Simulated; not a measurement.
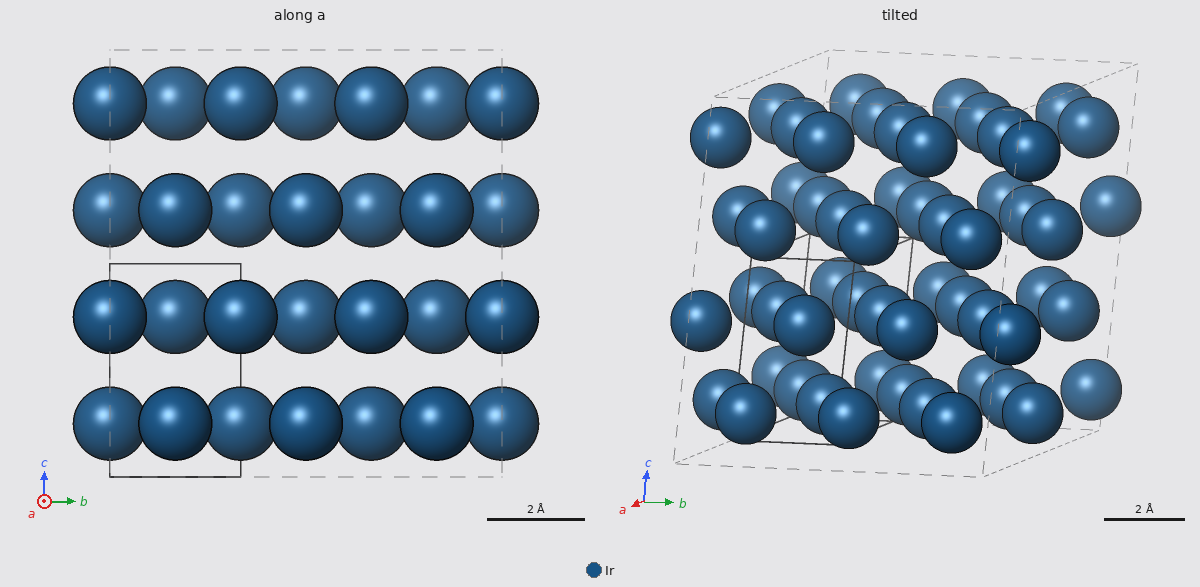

A spheres-only rendering, viewed along the a axis and slightly off an axis. The conventional unit cell (solid box) is repeated to 2×3×2 cells.

Ir, space group C2/m (No. 12), a = 4.70 Å, b = 2.71 Å, c = 4.70 Å, α = 90.00°, β = 109.47°, γ = 90.00°.

Results below were computed with an electronic-structure code, DFT LDA, scalar-relativistic, plane waves, PAW; the settings were 420 eV cutoff, k-points about 0.11 Å⁻¹ apart, Gaussian smearing of 0.15 eV, no spin polarisation.

Is it a metal or an insulator at this level of theory?

Answer. No gap: in this calculation bands cross the Fermi level.

State the hydrostatic pressure.

Answer. The computed pressure is -6.3 GPa (stretched: it would shrink). The stress isn't hydrostatic: its largest component is 8.3 GPa in size.

Its origin is a structure as deposited in the Crystallography Open Database. The cell was then strained or its atoms displaced on purpose. The program was used for an electronic-structure calculation on it.

At this level of theory the run's own cell isn't at rest (stretched, at -6 GPa and forces up to 1.0 eV/Å), so its distances can differ from those at equilibrium, the more so the softer the solid.

Time and hardware: the LDA single point behind this (2 atoms in its input) took 17 s (wall time) on 2 threads of AMD EPYC 9R45 (Zen 5), with a peak memory of 1.5 GiB. Command: `dft run input.yaml --threads 2 --pin off --max-ram 5120MiB --backend cpu --events-out ev --progress --plain --runs-dir out`. The host was shared, and the program was a development build.
